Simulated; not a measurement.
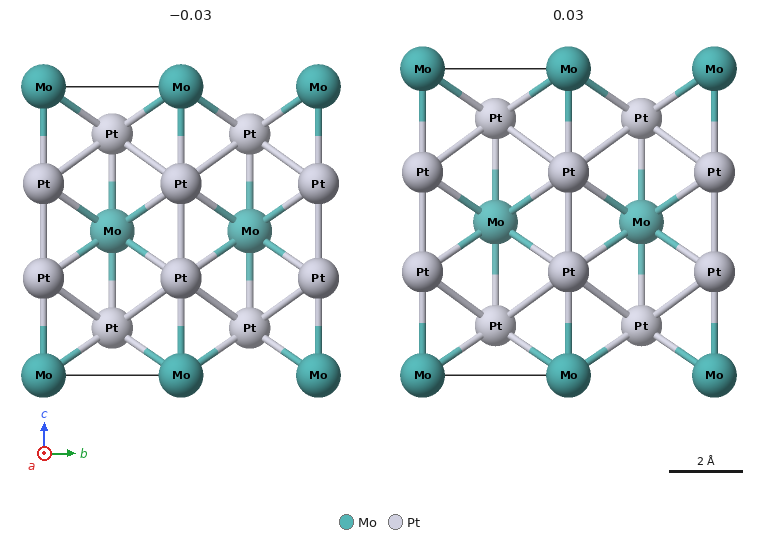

A crystal of MoPt2 (set up in Immm), under equal strain along all axes (cell held, atoms relaxed), with energies (extrapolated to zero smearing) counted from the relaxed crystal, which is the row at zero. The picture shows the first and the last member. Style: ball-and-stick. Shown: the cell of the calculation, repeated 1 × 2 × 1 with one cell outlined, along the a axis.

Computed with an electronic-structure code: DFT PBEsol, scalar-relativistic, plane waves, PAW. Set-up: plane-wave cutoff 420 eV; k-point mesh 14 × 10 × 6; occupations gaussian; smearing width 0.1 eV; no spin polarisation; atoms relaxed in a fixed cell; force threshold 0.008 eV/Å.

| strain | energy (meV/atom) | a (Å) | b (Å) | c (Å) |
| --- | --- | --- | --- | --- |
| −0.03 | 129.27 | 2.662 | 3.815 | 8.015 |
| −0.02 | 55.16 | 2.690 | 3.854 | 8.098 |
| −0.01 | ? | ? | ? | ? |
| 0.0 | 0.00 | 2.745 | 3.933 | 8.263 |
| 0.01 | 12.25 | 2.772 | 3.972 | 8.346 |
| 0.02 | 47.07 | 2.800 | 4.012 | 8.428 |
| 0.03 | 101.79 | 2.827 | 4.051 | 8.511 |

**Estimate the missing row from the others, and compare with the calculation.**

A parabola through three neighbouring rows (−0.03, −0.02, 0.0) gives, with Lagrange weights, (−0.3333)(129.27) + (1.0000)(55.16) + (0.3333)(0.00) = 12.07 meV/atom. The calculation gives 13.23 meV/atom (a = 2.717 Å, b = 3.894 Å, c = 8.180 Å). The estimate is 1.16 meV/atom too low. From the first member to the last: Pt–Pt 2.703 → 2.886 Å, Mo–Pt 2.693 → 2.874 Å, Pt–Pt 2.662 → 2.827 Å.

The whole series:

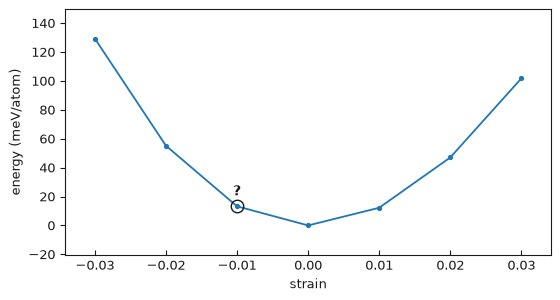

Whether another phase lies lower wasn't checked.

Wall times with 6 atoms in the input, where recorded: PBEsol single point, 40 s; PBEsol relaxation (6 runs), 2.7 to 4 min each. They ran on one thread of Arm Neoverse V2. Launch command: `dft run input.yaml --threads 1 --pin off --max-ram 2560MiB --backend cpu --events-out ev --progress --plain --runs-dir out`. This isn't a like-for-like benchmark. The hosts were shared with other jobs. The program was a development build.
